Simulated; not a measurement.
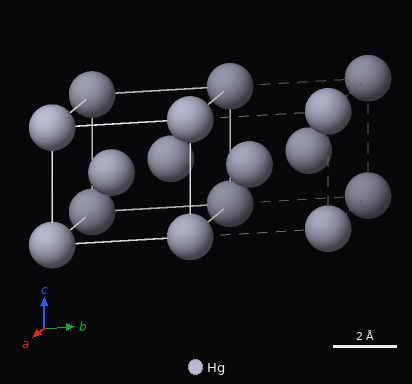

The structure above is drawn in spheres-only style and viewed slightly off an axis. The structure is repeated 1×2×1 times; solid lines mark one conventional unit cell. Cell: a = 4.540 Å, b = 4.540 Å, c = 3.870 Å, α = 90.00°, β = 90.00°, γ = 120.00°.

Characterise what is shown.

The element is mercury. Space group: P6/mmm (No. 191). Lattice: primitive hexagonal. The cell holds three atoms. Hg takes two kinds of site: 2d with three Hg in a trigonal planar arrangement at about 2.6 Å; 1a with no bonds drawn.

The structure was taken from a structure as deposited in the Crystallography Open Database. Earlier steps of the study may have refined or changed the cell and positions. It went into a calculation with the program.

At this level of theory the cell isn't at rest (compressed, at 13 GPa), so its distances can differ from those at equilibrium, the more so the softer the solid.

Cost: a run of the PBE single point behind this (3 atoms in its input) needed 4.1 s (wall time) on one thread (processor not recorded). Command: `dft run input.yaml --threads 1 --pin off --max-ram 1331MiB --backend cpu --events-out ev --progress --plain --runs-dir out`. The program was a development build.
